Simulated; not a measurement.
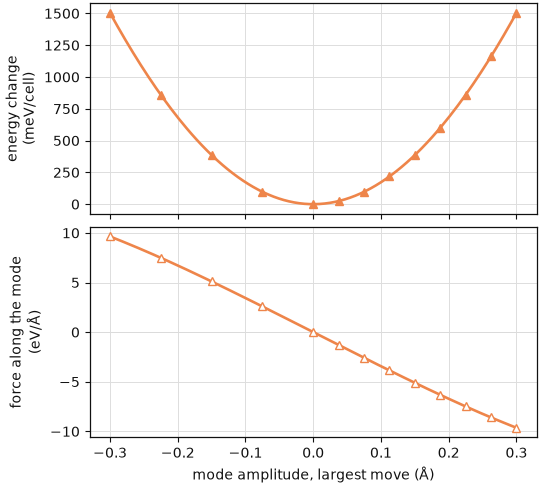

The figure shows the energy change and force along the mode against mode amplitude for SiC, space group F-43m (No. 216).

Structure:
```yaml
crystal:
  lattice:
    - [0.00000, -2.17814, -2.17814]
    - [0.00000, 2.17814, -2.17814]
    - [4.35629, 0.00000, 0.00000]
  atoms:
    - { symbol: Si, position: [0.50000, 0.50000, 0.50000] }
    - { symbol: Si, position: [0.00000, 0.00000, 0.00000] }
    - { symbol: C, position: [0.00000, 0.50000, 0.25000] }
    - { symbol: C, position: [0.50000, 0.00000, 0.75000] }
```

Displacement pattern for amplitude 1 (x, y, z for each atom, in the order of the cell):
| atom | x | y | z |
| --- | --- | --- | --- |
| Si1 | 0.00 | −1.00 | 0.00 |
| Si2 | 0.00 | 1.00 | 0.00 |
| C3 | 0.00 | 0.00 | −0.63 |
| C4 | 0.00 | 0.00 | 0.63 |

Computed with an electronic-structure code: a normal mode of the cell frozen into a crystal at growing amplitude, by plane-wave density functional theory with PAW datasets, free energies less that of the undisturbed cell; scalar-relativistic. Level: r2SCAN, no spin polarisation.

- wave cutoff: 500 eV
- k mesh: 10×10×6
- occupations: Gaussian
- smearing width: 0.05 eV
- k shift: (0, 0, 0) (mesh steps)
- start: relaxed

The points at mode amplitude −0.225, −0.075, 0.15 and 0.3 follow from computed ones by symmetry.

### Is the given structure stable along this path?

Yes: the energy rises on both sides of the starting structure, which is therefore a minimum along this path.

### Read off the course of the force along the mode.

It falls from 9.6 eV/Å at mode amplitude −0.3000 Å to −9.6 eV/Å at 0.3000 Å, and changes sign near 0.000 Å.

The computed values:

```tsv
mode amplitude, largest move (Å)	energy change (meV/cell)	force along the mode (eV/Å)
-0.3000	1503.7	9.6
-0.2250	859.7	7.5
-0.1500	386.2	5.1
-0.0750	97.1	2.6
0.0000	0.0	0.0
0.0375	24.3	-1.3
0.0750	97.1	-2.6
0.1125	218.0	-3.9
0.1500	386.2	-5.1
0.1875	600.6	-6.3
0.2250	859.7	-7.5
0.2625	1161.5	-8.6
0.3000	1503.7	-9.6
```

Time and hardware: 8 of the runs behind this (r2SCAN single point; inputs of 4 atoms) took 6 to 7.3 s of wall time each (median 6.4 s), on 2 threads of Arm Neoverse V2. Launch command: `dft run input.yaml --threads 2 --pin off --max-ram 5120MiB --backend cpu --events-out ev --progress --plain --runs-dir out`. The hosts were shared, so the times are rough. The program was a development build.
